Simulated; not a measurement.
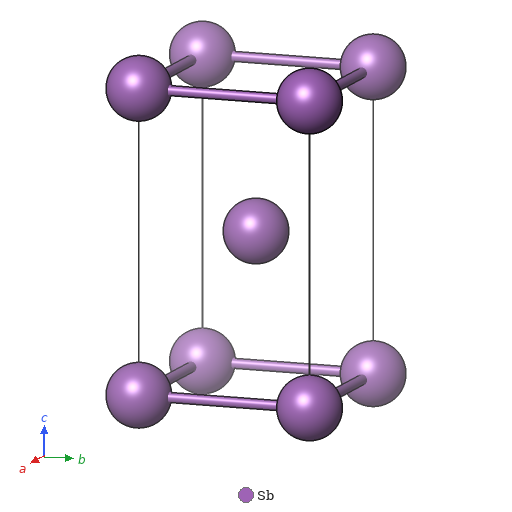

System: Sb, space group I4/mmm (No. 139). The picture shows the conventional cell.

Structure:
```xyz
1
Lattice="-1.5765 1.5765 2.7119 1.5765 -1.5765 2.7119 1.5765 1.5765 -2.7119" Properties=species:S:1:pos:R:3 pbc="T T T"
Sb    0.0000    0.0000    0.0000
```

Computed with an electronic-structure code: plane-wave DFT, no spin polarisation; energies at scaled volumes of the given cell, shape and fractions fixed, counted from the fit's minimum, third-order Birch-Murnaghan fit. Level: HSE06.

- k mesh: 8×8×8
- occupations: Fermi–Dirac
- smearing width: 0.05 eV
- potentials: built-in PAW
- wave cutoff: 420 eV
- density cutoff: 1680 eV

What does the calculation give for the energy and pressure against volume? The volume takes the values 25.34, 25.88, 26.42, 26.96, 27.50, 28.04, 28.58 Å³/atom.

A third-order Birch–Murnaghan fit gives V0 = 26.78 Å³/atom, B0 = 66.7 GPa and B′ = 4.9. The energy is 17.95 meV/atom at volume 25.34 Å³/atom and 22.07 meV/atom at 28.58 Å³/atom; the lowest computed point is at volume 26.96 Å³/atom (0.24 meV/atom), and no other minimum shows. The pressure falls from 4.22 GPa at volume 25.34 Å³/atom to −3.68 GPa at 28.58 Å³/atom, and changes sign near 26.80 Å³/atom.

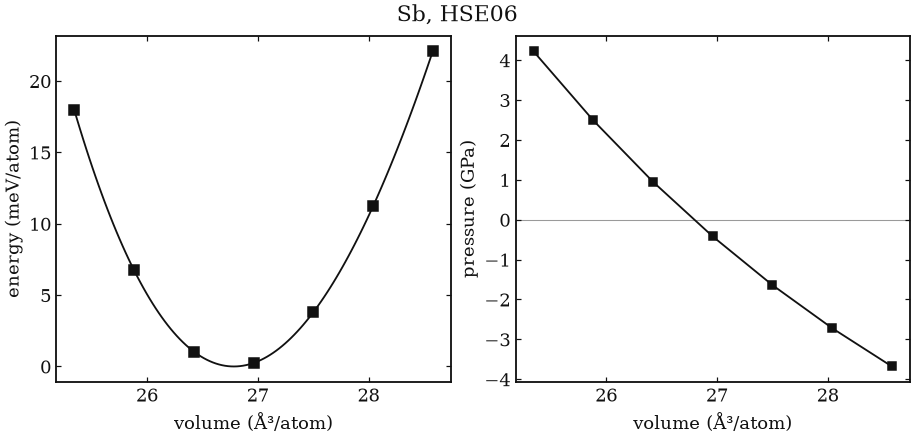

Caveats: shape and atomic fractions are frozen while scaling, which makes layered, chain and framework solids too stiff.

Cost: a run of the HSE06 equation of state behind this took 3.2 min of wall time on 2 threads of AMD EPYC 7R13 (Zen 3). The host was shared, so the time is rough. The program was a development build.
